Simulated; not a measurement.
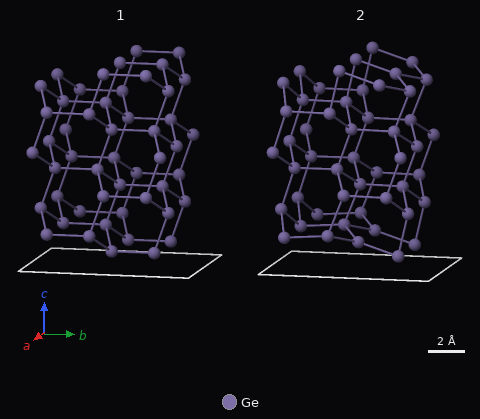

Two geometries of a slab of composition Ge (cut from the Fd-3m phase), drawn at one scale. One is the start of a relaxation, the other its converged end. Style: ball-and-stick. Shown: the 2 × 1 repeat of the cell, outlined in the plane, without the vacuum (origin shifted), slightly off an axis.

Level of theory: DFT r2SCAN, scalar-relativistic, plane waves, PAW. Set-up: plane-wave cutoff 500 eV; k-point mesh 9 × 4 × 1; occupations gaussian; smearing width 0.05 eV; no spin polarisation; dipole correction; atoms relaxed in a fixed cell; force threshold 0.02 eV/Å; at most 60 steps.

Which of the two is the end point?

Structure 2 is the relaxed one. Case: (2 1 1) slab, atoms relaxed. The slab is the (2 1 1) face of Ge. Over 6 geometry steps the energy falls by 1.263 eV per cell of the calculation. Largest force component: 0.67 eV/Å at the start, 0.0079 eV/Å at the end. The largest moves relative to the structure's centre, 0.67 Å, are those of Ge atoms. The lattice vectors keep their values. Some distances before and after: Ge–Ge 2.457 → 2.517 Å, Ge–Ge 2.457 → 2.418 Å, Ge–Ge 2.457 → 2.467 Å. Bond angles that change, for instance: Ge–Ge–Ge 109.5° → 85.6°, Ge–Ge–Ge 109.5° → 92.3°, Ge–Ge–Ge 109.5° → 125.2°.

Time and hardware: the r2SCAN relaxation behind this (20 atoms in its input) took 23 min (wall time) on 4 threads of Arm Neoverse V2, with a peak memory of 7.2 GiB. Command: `dft run input.yaml --threads 4 --pin off --max-ram 10240MiB --backend cpu --events-out ev --progress --plain --runs-dir out`. The host was shared, so the time is rough. The program was a development build.
